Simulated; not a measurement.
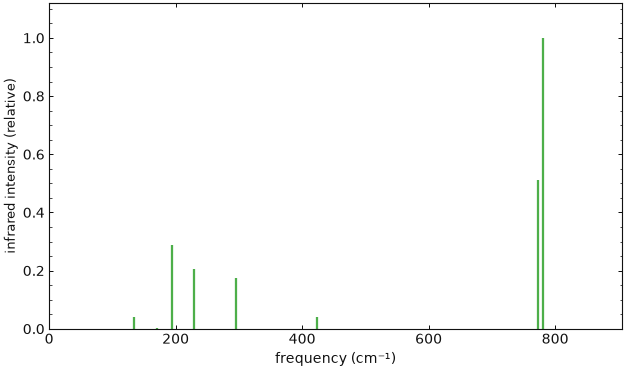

The figure shows the infrared spectrum of the zone-centre phonons for CaWO₄, space group I4_1/a (No. 88). The spectrum is scaled to its strongest line. These are zero-field (TO) frequencies; inactive modes don't show.

The given structure:
```xyz
12
Lattice="-2.6116 2.6116 5.6259 2.6116 -2.6116 5.6259 2.6116 2.6116 -5.6259" Properties=species:S:1:pos:R:3 pbc="T T T"
Ca    0.0000    2.6116    2.8129
Ca    0.0000    0.0000    0.0000
W     2.6116    0.0000    2.8129
W     0.0000    0.0000    5.6259
O     3.4251   -1.2622    3.7921
O     1.2622    0.8135    6.6050
O     1.7982    1.2622    3.7921
O     1.3494    1.7982    0.9791
O    -0.8135    1.2622    4.6468
O     1.3494   -0.8135    1.8338
O     3.4251    1.3494   -0.9791
O     3.8738    0.8135    1.8338
```

Calculation: infrared-active and silent optical phonons at the zone centre of an insulator with atoms at rest in the given cell, intensity summed over the level, zero macroscopic field, imaginary frequencies are negative; PAW. Level: PBEsol, no spin polarisation.

wave cutoff 420 eV; k mesh 6×6×6; occupations fixed; pressure 0 GPa.

Which are the strongest infrared lines?

Answer. The strongest infrared line is at 781.5 cm⁻¹, followed by 772.4 (51 % of it), 195.0 (29 % of it) and 228.3 (21 % of it).

The PBEsol phonon run behind this took 7.9 min of wall time on 4 threads of Arm Neoverse V2, with a peak memory of 4 GiB. The command was `dft run input.yaml --threads 4 --pin off --max-ram 12288MiB --backend cpu --events-out ev --progress --plain --runs-dir out`. The host was shared with other jobs. The program was a development build.
